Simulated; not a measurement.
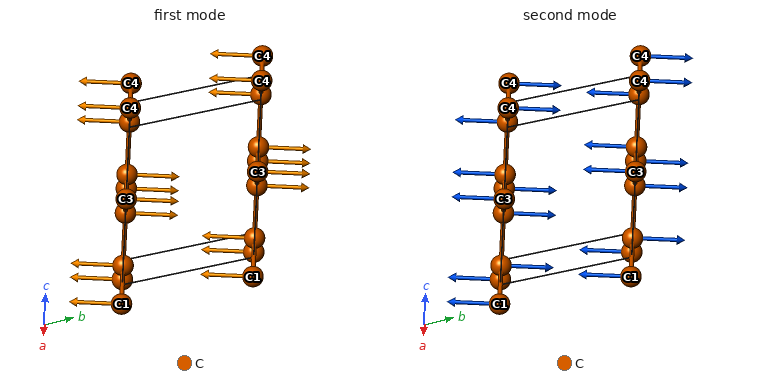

The system is C (Fmmm, No. 69; 4 atoms in the cell); the picture shows the reference structure; its two panels give the patterns of the first and the second mode as arrows. The energy is mapped over two normal modes frozen in (zone-centre modes of the 4-atom cell of this scan, which folds in the wave vector (0, 0, 1/2) of the primitive cell). First axis: amplitude of mode 4 (478 cm⁻¹), largest displacement. Second axis: amplitude of mode 6 (633 cm⁻¹), largest displacement. Nothing is relaxed (the cell and all other modes fixed). Grid: 11 × 11 points; 36 points were computed and 85 follow by symmetry. Points are written as (first, second). Energies are in meV per cell, from the lowest grid point. These are results of DFT PBE+D3(BJ), scalar-relativistic, plane waves, PAW, not measurements. Settings: cutoff 520 eV, k-mesh 14×10×8 in the order of the run's cell vectors, gaussian smearing 0.03 eV, no spin polarisation.

Its coordinates:

```yaml
crystal:
  lattice:
    - [-1.23278, 2.13410, 0.00000]
    - [-1.23278, 0.00000, -3.39788]
    - [-3.69834, -2.13410, 0.00000]
  atoms:
    - { symbol: C, position: [0.25004, 0.00000, 0.91665] }
    - { symbol: C, position: [0.75004, 0.00000, 0.41665] }
    - { symbol: C, position: [0.24996, 0.00000, 0.58335] }
    - { symbol: C, position: [0.74996, 0.00000, 0.08335] }
```

The input of one point:

```yaml
crystal:
  lattice:
    - [-1.2327815062, 2.1341012746, 0.0]
    - [-1.2327815062, 0.0, -3.3978816559]
    - [-3.6983445185, -2.1341012746, 0.0]
  atoms:
    - { symbol: C, position: [0.2500448999, 0.0, 0.9166517] }
    - { symbol: C, position: [0.7500448999, 0.0, 0.4166517] }
    - { symbol: C, position: [0.2499551001, 0.0, 0.5833483] }
    - { symbol: C, position: [0.7499551001, 0.0, 0.0833483] }
basis:
  ecutwfc: 520.0
kpoints:
  mp_grid: { grid: [14, 10, 8] }
hamiltonian:
  xc: pbe
  pseudopotentials: { kind: paw, paw: { folder: soft_1 } }
  dispersion: d3bj
scf:
  occupations: { method: gaussian, width: 0.03 }
output:
  forces: true
  stress: true
  eigenvalues: true
```

Range: amplitude of mode 4 (478 cm⁻¹), largest displacement from −0.086 to 0.086 Å; amplitude of mode 6 (633 cm⁻¹), largest displacement from −0.092 to 0.092 Å.

### What will the energy surface look like?

The lowest grid point is at (0.000 Å, 0.000 Å). No other kind of well shows on this grid. The highest grid point, (−0.086 Å, −0.092 Å), lies 441 meV above the lowest.

```csv
"second ↓, first →",−0.086,−0.069,−0.052,−0.034,−0.017,0.000,0.017,0.034,0.052,0.069,0.086
0.092,441,391,353,326,310,305,310,326,353,391,441
0.074,334,283,244,216,199,193,199,216,244,283,334
0.055,253,200,160,131,114,108,114,131,160,200,253
0.037,195,142,100,71,54,48,54,71,100,142,195
0.018,161,107,65,36,18,12,18,36,65,107,161
0.000,150,95,53,24,6,0,6,24,53,95,150
−0.018,161,107,65,36,18,12,18,36,65,107,161
−0.037,195,142,100,71,54,48,54,71,100,142,195
−0.055,253,200,160,131,114,108,114,131,160,200,253
−0.074,334,283,244,216,199,193,199,216,244,283,334
−0.092,441,391,353,326,310,305,310,326,353,391,441
```

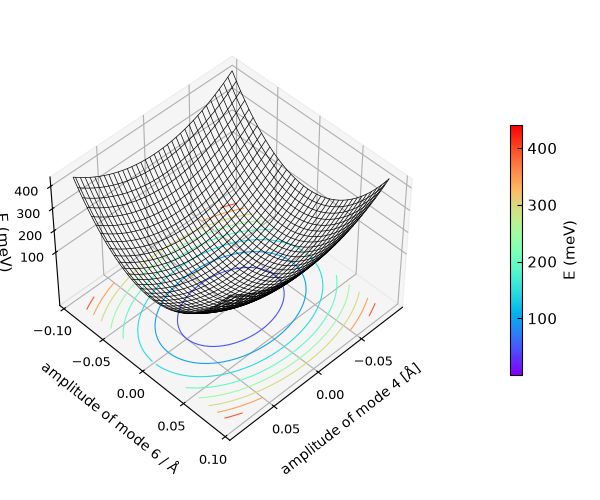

In the figure: a relief with its contours projected below. Between grid points the surface is interpolated.

Each point was launched as `dft run input.yaml --threads 4 --pin off --max-ram 8192MiB --backend cpu --events-out ev --progress --plain --runs-dir out`. Time for the 36 points that were run: 5.1 min on 4 threads of Arm Neoverse V2, on a shared host.
